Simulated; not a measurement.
**Phonon calculation of ZrO₂ (part 2 of 2)**

The same run, continued: ZrO₂ (Pca2₁, 12 atoms in the cell); DFT, PBEsol, plane waves, PAW, no spin polarisation; cutoff 420 eV, 4×4×4 k-mesh, fixed occupations. The structure derives from an entry of the Crystallography Open Database. The geometry comes from this level: PBEsol.

Geometry of the input (Å; fractional positions):
```
5.2567  0.0000  0.0000
0.0000  5.0501  0.0000
0.0000  0.0000  5.0705
Zr 0.9686  0.7328  0.7527
Zr 0.0314  0.2672  0.2527
Zr 0.4686  0.2672  0.7527
Zr 0.5314  0.7328  0.2527
O  0.6328  0.9300  0.8913
O  0.3672  0.0700  0.3913
O  0.1328  0.0700  0.8913
O  0.8672  0.9300  0.3913
O  0.7680  0.4618  -0.0000
O  0.2320  0.5382  0.5000
O  0.2680  0.5382  -0.0000
O  0.7320  0.4618  0.5000
```

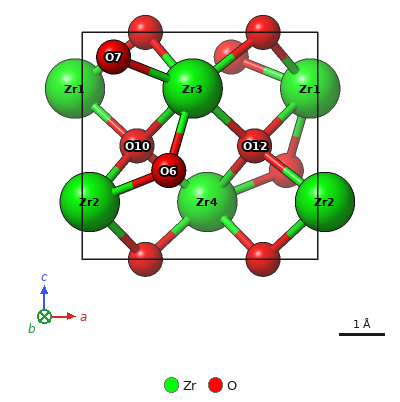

*The structure as given in the input (ball-and-stick view of the cell of the calculation, along the b axis; atoms are numbered from 1 in the order of the input).*

## Output, continued
```
  k-point 35: bands = ["-36.1646", "-36.1646", "-36.1646", "-36.1646", "-14.8757", "-14.8757", "-14.8757", "-14.8757", "-14.2387", "-14.2387", "-14.2387", "-14.2387", "-14.1870", "-14.1870", "-14.1870", "-14.1870", "-5.5872", "-5.5872", "-5.5872", "-5.5872", "-4.2987", "-4.2987", "-4.2987", "-4.2987", "7.0420", "7.0420", "7.0420", "7.0420", "7.2965", "7.2965", "7.2965", "7.2965", "8.4324", "8.4324", "8.4324", "8.4324", "9.1444", "9.1444", "9.1444", "9.1444", "9.7597", "9.7597", "9.7597", "9.7597", "10.3632", "10.3632", "10.3632", "10.3632", "15.2763", "15.2763", "15.2763", "15.2763", "16.3240", "16.3240", "16.3240", "16.3240", "17.3783", "17.3783", "17.3783", "17.3783"]
--- Phonons (Γ-DFPT): 9 representative perturbations + reference, on 36 of 64 k-points (Σ response iterations 35) ---
  k mesh reduced under 1 symmetry operation, with k and −k counted as one. Each operation leaves every solved perturbation unchanged. A smaller set is not considered because the run solves the response to a homogeneous field
  ASR residual: 1.143e-4 → 0.000e0 eV/Å²; symmetrization residual: 4.316e-6 eV/Å²
  ASR residual per site (eV/Å²): 1.14e-4 1.14e-4 1.14e-4 1.14e-4 4.61e-5 4.61e-5 4.61e-5 4.61e-5 5.35e-5 5.35e-5 5.35e-5 5.35e-5
  Γ frequencies (cm⁻¹): 0.00 0.00 0.00 124.19 165.98 166.29 183.27 183.49 184.40 192.21 229.78 252.42 291.90 293.05 299.73 304.15 321.70 330.23 338.01 351.88 371.14 387.08 387.64 388.64 442.53 456.74 460.72 497.74 529.81 553.65 559.79 603.87 623.81 654.83 667.39 711.07
  ε∞ (high-frequency dielectric tensor):
        5.418432     0.000000     0.000000
        0.000000     5.731200     0.000000
        0.000000     0.000000     5.429298
  ε⁰ (static dielectric tensor: ions relaxed, cell fixed):
       22.554745     0.000000    -0.000000
        0.000000    28.809345     0.000000
       -0.000000     0.000000    27.199721
  ε⁰ − ε∞ (ionic part):
       17.136313     0.000000    -0.000000
        0.000000    23.078144     0.000000
       -0.000000     0.000000    21.770423
  softest optical mode at Γ: 124.19 cm⁻¹; the repairs (sum rule, projections) moved no ω² at Γ by more than (1.93 cm⁻¹)²
  Born effective charges Z* (e; rows j = field, columns β = displacement):
    site 0:
         5.31176    0.03127    0.02724
        -0.38319    5.71330    0.17461
        -0.06328    0.27715    5.17701
    site 1:
         5.31176    0.03127   -0.02724
        -0.38319    5.71330   -0.17461
         0.06328   -0.27715    5.17701
    site 2:
         5.31176   -0.03127    0.02724
         0.38319    5.71330   -0.17461
        -0.06328   -0.27715    5.17701
    site 3:
         5.31176   -0.03127   -0.02724
         0.38319    5.71330    0.17461
         0.06328    0.27715    5.17701
    site 4:
        -2.57275    1.07178    0.32333
         0.83278   -3.08038    0.76827
         0.33351    0.75723   -2.58443
    site 5:
        -2.57275    1.07178   -0.32333
         0.83278   -3.08038   -0.76827
        -0.33351   -0.75723   -2.58443
    site 6:
        -2.57275   -1.07178    0.32333
        -0.83278   -3.08038   -0.76827
         0.33351   -0.75723   -2.58443
    site 7:
        -2.57275   -1.07178   -0.32333
        -0.83278   -3.08038    0.76827
        -0.33351    0.75723   -2.58443
    site 8:
        -2.73901    0.12858   -0.25616
         0.09155   -2.63292    0.27677
        -0.30145    0.19343   -2.59258
    site 9:
        -2.73901    0.12858    0.25616
         0.09155   -2.63292   -0.27677
         0.30145   -0.19343   -2.59258
    site 10:
        -2.73901   -0.12858   -0.25616
        -0.09155   -2.63292   -0.27677
        -0.30145   -0.19343   -2.59258
    site 11:
        -2.73901   -0.12858    0.25616
        -0.09155   -2.63292    0.27677
         0.30145    0.19343   -2.59258
  Z* charge neutrality: 8.917e-3 e pre-enforcement
  solved inside a basis spanned on kpoints, on 4×4×4 k-points, its susceptibility summed on 6×8×8: ε∞ is read to err by 2.1e-2, Z* by 2.2e-2 e (field_mesh: kpoints solves on kpoints); Z* is corrected for what the basis lacks
  optical modes at Γ without the LO–TO term, one row a degenerate level:
      ω (cm⁻¹)  modes    IR ((D/Å)²/amu)
        124.19      1             7.7739
        165.98      1             0.0000
        166.29      1             0.0830
        183.27      1             0.0000
        183.49      1             4.1019
        184.40      1             7.2763
        192.21      1             0.0000
        229.78      1            33.8146
        252.42      1            26.7957
        291.90      1             0.4930
        293.05      1             3.6222
        299.73      1             0.0000
        304.15      1             7.0968
        321.70      1            52.8145
        330.23      1             9.1287
        338.01      1            28.7619
        351.88      1             0.4173
        371.14      1             4.4725
        387.08      1            49.9008
        387.64      1             0.0000
        388.64      1            56.1392
        442.53      1            37.2405
        456.74      1             3.8734
        460.72      1             0.0000
        497.74      1            12.4111
        529.81      1             0.1034
        553.65      1             0.0000
        559.79      1             1.8663
        603.87      1             3.8847
        623.81      1             0.0000
        654.83      1             0.0000
        667.39      1             0.7777
        711.07      1             9.8430
  optical modes at Γ + LO–TO along q̂ = [1.0000, 0.0000, 0.0000]:
      ω (cm⁻¹)  modes    IR ((D/Å)²/amu)
        124.19      1             7.7739
        165.98      1             0.0000
        166.42      1             0.0026
        183.27      1             0.0000
        183.49      1             4.1019
        184.40      1             7.2763
        192.21      1             0.0000
        229.78      1            33.8146
        275.70      1             0.4798
        291.90      1             0.4930
        297.90      1             0.2161
        299.73      1             0.0000
        304.15      1             7.0968
        321.70      1            52.8145
        330.23      1             9.1287
        351.88      1             0.4173
        357.25      1             0.4311
        371.14      1             4.4725
        387.64      1             0.0000
        388.64      1            56.1392
        442.53      1            37.2405
        452.77      1             0.3671
        460.72      1             0.0000
        497.74      1            12.4111
        529.81      1             0.1034
        553.65      1             0.0000
        559.79      1             1.8663
        585.20      1            11.1674
        623.81      1             0.0000
        654.83      1             0.0000
        659.79      1            12.1548
        708.04      1            92.8807
        711.07      1             9.8430
  optical modes at Γ + LO–TO along q̂ = [0.0000, 1.0000, 0.0000]:
      ω (cm⁻¹)  modes    IR ((D/Å)²/amu)
        124.19      1             7.7739
        165.98      1             0.0000
        166.29      1             0.0830
        183.27      1             0.0000
        183.49      1             4.1019
        190.41      1             0.0837
        192.21      1             0.0000
        252.42      1            26.7957
        271.22      1             1.0909
        291.90      1             0.4930
        293.05      1             3.6222
        299.73      1             0.0000
        312.19      1             0.3303
        321.70      1            52.8145
        338.01      1            28.7619
        341.53      1             0.5733
        351.88      1             0.4173
        371.14      1             4.4725
        387.08      1            49.9008
        387.64      1             0.0000
        442.53      1            37.2405
        456.74      1             3.8734
        460.72      1             0.0000
        478.89      1             2.7124
        529.67      1             0.0295
        553.65      1             0.0000
        559.79      1             1.8663
        603.87      1             3.8847
        623.81      1             0.0000
        639.26      1            45.5829
        654.83      1             0.0000
        667.39      1             0.7777
        778.77      1            85.4102
  optical modes at Γ + LO–TO along q̂ = [0.0000, 0.0000, 1.0000]:
      ω (cm⁻¹)  modes    IR ((D/Å)²/amu)
        142.89      1             0.3410
        165.98      1             0.0000
        166.29      1             0.0830
        183.27      1             0.0000
        184.40      1             7.2763
        192.21      1             0.0000
        193.47      1             0.3665
        229.78      1            33.8146
        252.42      1            26.7957
        292.14      1             0.0047
        293.05      1             3.6222
        299.73      1             0.0000
        304.15      1             7.0968
        330.23      1             9.1287
        338.01      1            28.7619
        351.51      1             0.0191
        365.00      1             0.3989
        387.08      1            49.9008
        387.64      1             0.0000
        388.64      1            56.1392
        396.53      1             2.0869
        456.74      1             3.8734
        460.72      1             0.0000
        497.74      1            12.4111
        529.81      1             0.1034
        553.65      1             0.0000
        554.59      1             1.9545
        603.87      1             3.8847
        623.81      1             0.0000
        654.83      1             0.0000
        667.39      1             0.7777
        680.00      1           104.0084
        711.07      1             9.8430
--- Phonons (arbitrary-q DFPT): 1 explicit q-point ---
  q = [0, 0, 0] (of the zone-centre solve; hermiticity 4.51e-7, symmetrization 1.86e-14): -0.00 -0.00 -0.00 124.19 165.98 166.29 183.27 183.49 184.40 192.21 229.78 252.42 291.90 293.05 299.73 304.15 321.70 330.23 338.01 351.88 371.14 387.08 387.64 388.64 442.53 456.74 460.72 497.74 529.81 553.65 559.79 603.87 623.81 654.83 667.39 711.07
  sum rule: each row above includes the acoustic sum rule's correction from the zone centre's row sums; it moved no ω² by more than (0.99 cm⁻¹)²
```

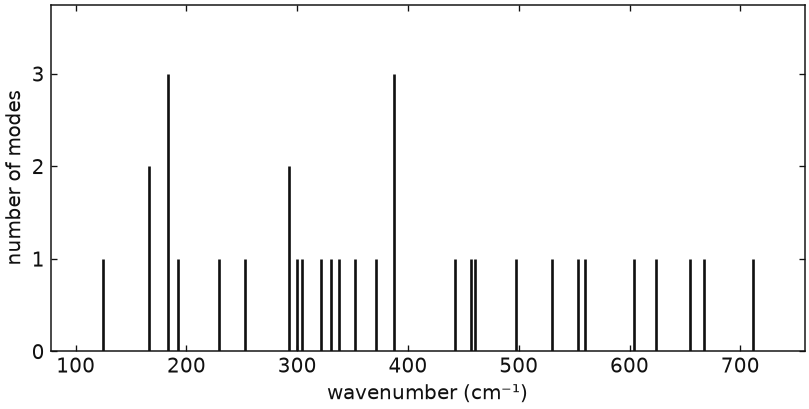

*Optical phonons at the zone centre (no LO–TO term); neighbouring modes closer than 3 cm⁻¹ are counted in one stick.*

33 modes from 124 to 711 cm⁻¹, none imaginary.

## Results in brief

- outcome: converged
- space group (tolerance 0.01 Å): Pca2₁ (29)
- electrons treated: 96
- free energy: −21022.8772 eV
- Fermi energy: 11.195 eV
- gap on the k-point mesh: 3.87 eV
- ε∞ (xx, yy, zz): 5.42, 5.73, 5.43
- Born charges (mean of the diagonal): all 4 Zr atoms (5.40 e); O5, O6, O7, O8 (−2.75 e); O9, O10, O11, O12 (−2.65 e)
- wall time: 3.5 min (CPU time 13 min)
- peak memory: 1.8 GiB

Hardware used: 4 threads of Arm Neoverse V1. The host was shared, and the program was a development build.
